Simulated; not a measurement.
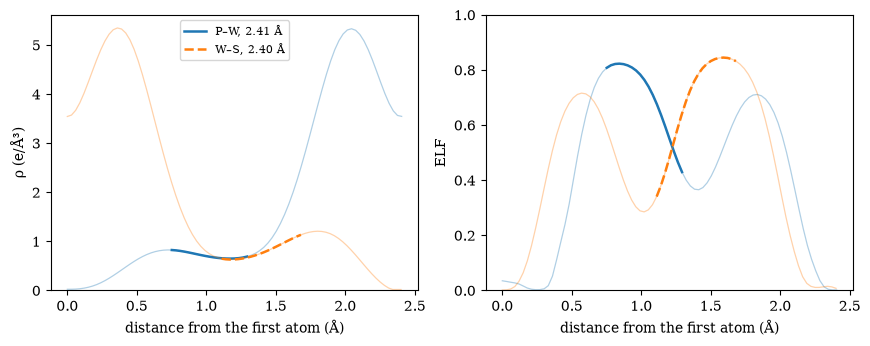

PW14S27 (cell charge +1, with a compensating background) (cell with a defect). Valence pseudo-density and ELF along straight lines between neighbouring atoms. Thin, pale parts lie inside the atomic spheres.

These are results of an electronic-structure code, DFT PBE+D3(BJ), scalar-relativistic, plane waves, PAW, not measurements.

In a PAW calculation such maps are meaningful between the atoms, not at the nuclei.

Q: Compare the contacts.

A: P–W (2.41 Å): ρ at the midpoint is about 0.65 e/Å³; the ELF peaks at about 0.80 in the valence shell of P, 0.8 Å from its nucleus, and is about 0.55 at the midpoint.
W–S (2.40 Å): ρ at the midpoint is about 0.63 e/Å³; the ELF peaks at about 0.85 in the valence shell of S, 0.8 Å from its nucleus, and is about 0.50 at the midpoint.

Timing: the PBE+D3(BJ) relaxation behind this (42 atoms in its input) took 1.7 min on 4 threads of Arm Neoverse V1, with a peak memory of 3.1 GiB. The host was shared with other jobs. The program was a development build.
